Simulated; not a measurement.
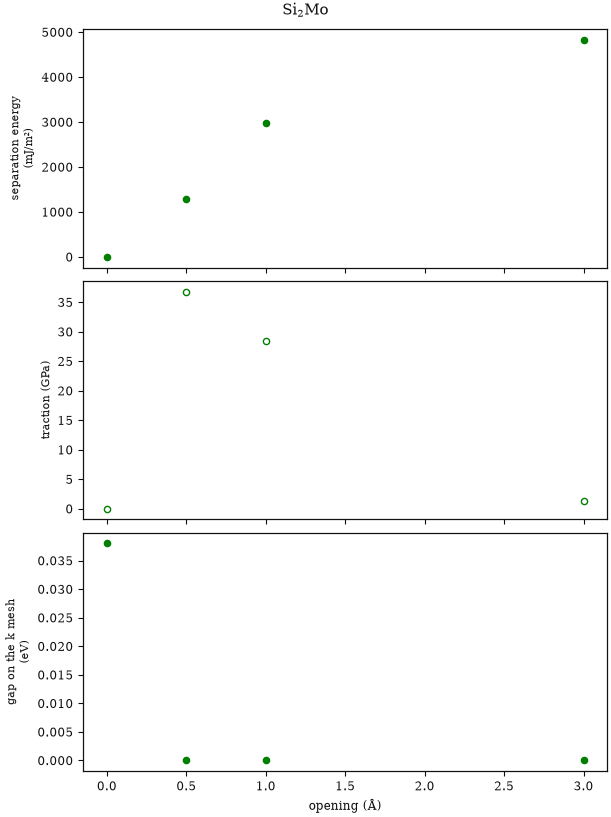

The picture above shows the separation energy, traction and gap on the k mesh against opening for Si₂Mo, space group P6_222 (No. 180).

Starting cell:
```yaml
crystal:
  lattice:
    - [-4.57444, 0.00000, 0.00000]
    - [-2.28722, -3.96158, 0.00000]
    - [0.00000, 0.00000, 13.13311]
  atoms:
    - { symbol: Si, position: [0.67166, 0.16417, 0.08332] }
    - { symbol: Si, position: [0.67166, 0.16417, 0.58332] }
    - { symbol: Si, position: [0.83583, 0.83583, 0.74998] }
    - { symbol: Si, position: [0.83583, 0.83583, 0.24998] }
    - { symbol: Si, position: [0.83583, 0.32834, 0.91665] }
    - { symbol: Si, position: [0.83583, 0.32834, 0.41665] }
    - { symbol: Si, position: [0.32834, 0.83583, 0.08332] }
    - { symbol: Si, position: [0.32834, 0.83583, 0.58332] }
    - { symbol: Si, position: [0.16417, 0.16417, 0.74998] }
    - { symbol: Si, position: [0.16417, 0.16417, 0.24998] }
    - { symbol: Si, position: [0.16417, 0.67166, 0.91665] }
    - { symbol: Si, position: [0.16417, 0.67166, 0.41665] }
    - { symbol: Mo, position: [0.50000, 0.00000, 0.91665] }
    - { symbol: Mo, position: [0.50000, 0.00000, 0.41665] }
    - { symbol: Mo, position: [0.50000, 0.50000, 0.74998] }
    - { symbol: Mo, position: [0.50000, 0.50000, 0.24998] }
    - { symbol: Mo, position: [0.00000, 0.50000, 0.08332] }
    - { symbol: Mo, position: [0.00000, 0.50000, 0.58332] }
```

Method: rigid opening of a crystal across a plane by lengthening cell vector c along the normal, one cut a cell, unrelaxed, by plane-wave density functional theory with PAW datasets, free energies less that of the undisturbed cell; scalar-relativistic. Level: PBEsol, no spin polarisation.

- wave cutoff: 420 eV
- k mesh: 10×10×3
- occupations: Gaussian
- smearing width: 0.15 eV
- k shift: (0, 0, 0) (mesh steps)
- start: relaxed
- height of the cut: 0 (fraction of cell vector c)

The point at opening 2.0 Å is left out of the plot. What does the calculation give there?

```
opening (Å)  separation energy (mJ/m²)  traction (GPa)  gap on the k mesh (eV)
        2.0                     4514.1            6.14                   0.000
```

Caveats: odd k mesh can miss points on the zone edge.

Time and hardware: 5 of the runs behind this (PBEsol single point; inputs of 18 atoms) needed 39 s to 1.7 min of wall time each (median 66 s), on 2 threads of Arm Neoverse V1. Launch command: `dft run input.yaml --threads 2 --pin off --max-ram 5120MiB --backend cpu --events-out ev --progress --plain --runs-dir out`. The hosts were shared, and the program was a development build.
